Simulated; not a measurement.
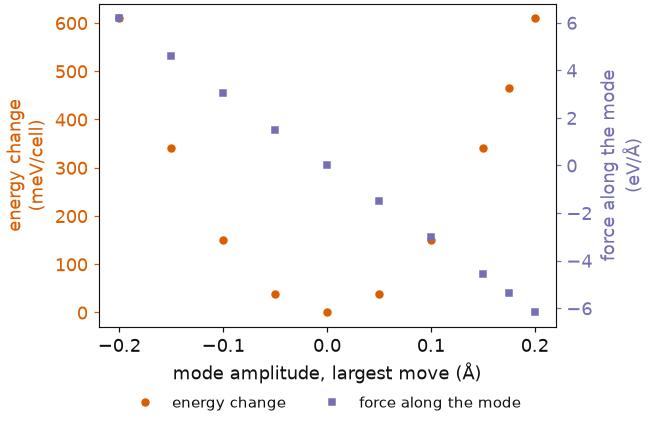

The picture above shows the energy change and force along the mode against mode amplitude for Si₂Mo, space group P6_222 (No. 180).

Starting cell:
```
CELL_PARAMETERS angstrom
4.57444 0.00000 0.00000
-2.28722 3.96158 0.00000
0.00000 0.00000 6.56656
ATOMIC_POSITIONS crystal
Si 0.16417 0.83583 0.83333
Si 0.32834 0.16417 0.16667
Si 0.83583 0.67166 0.50000
Si 0.83583 0.16417 0.83333
Si 0.67166 0.83583 0.16667
Si 0.16417 0.32834 0.50000
Mo 0.50000 0.00000 0.50000
Mo 0.00000 0.50000 0.16667
Mo 0.50000 0.50000 0.83333
```

Displacement pattern for amplitude 1 (x, y, z for each atom, in the order of the cell):
```json
{"atom": "Si1", "x": "0.10", "y": "0.48", "z": "0.87"}
{"atom": "Si2", "x": "0.21", "y": "0.51", "z": "0.63"}
{"atom": "Si3", "x": "0.13", "y": "0.59", "z": "0.25"}
{"atom": "Si4", "x": "0.10", "y": "0.48", "z": "-0.87"}
{"atom": "Si5", "x": "0.21", "y": "0.51", "z": "-0.63"}
{"atom": "Si6", "x": "0.13", "y": "0.59", "z": "-0.25"}
{"atom": "Mo7", "x": "-0.10", "y": "-0.27", "z": "0.00"}
{"atom": "Mo8", "x": "-0.05", "y": "-0.32", "z": "0.00"}
{"atom": "Mo9", "x": "-0.12", "y": "-0.34", "z": "0.00"}
```

Computed with an electronic-structure code: a normal mode of the cell frozen into a crystal at growing amplitude, by plane-wave density functional theory with PAW datasets, free energies less that of the undisturbed cell; scalar-relativistic. Level: PBEsol, no spin polarisation.

wave cutoff 420 eV; k mesh 12×12×6; occupations Gaussian; smearing width 0.15 eV; k shift (0, 0, 0) (mesh steps); start relaxed.

The points at mode amplitude −0.15, −0.05, 0.1 and 0.2 follow from computed ones by symmetry.

> Is the given structure stable along this path?

Yes: the energy rises on both sides of the starting structure, which is therefore a minimum along this path.

> How does the force along the mode vary with mode amplitude?

It falls from 6.2 eV/Å at mode amplitude −0.200 Å to −6.2 eV/Å at 0.200 Å, and changes sign near 0.000 Å.

The computed values:

| mode amplitude, largest move (Å) | energy change (meV/cell) | force along the mode (eV/Å) |
| --- | --- | --- |
| −0.200 | 609.5 | 6.2 |
| −0.150 | 340.6 | 4.6 |
| −0.100 | 150.7 | 3.0 |
| −0.050 | 37.6 | 1.5 |
| 0.000 | 0.0 | 0.0 |
| 0.050 | 37.6 | −1.5 |
| 0.100 | 150.7 | −3.0 |
| 0.150 | 340.6 | −4.6 |
| 0.175 | 465.1 | −5.4 |
| 0.200 | 609.5 | −6.2 |

Cost: 6 of the runs behind this (PBEsol single point; inputs of 9 atoms) took 34 s to 2.1 min of wall time each (median 87 s), on 2 threads of Arm Neoverse V2 or Intel Xeon at 2.5 GHz (Skylake/Cascade Lake). Launch command: `dft run input.yaml --threads 2 --pin off --max-ram 5120MiB --backend cpu --events-out ev --progress --plain --runs-dir out`. The hosts were shared with other jobs. The program was a development build.
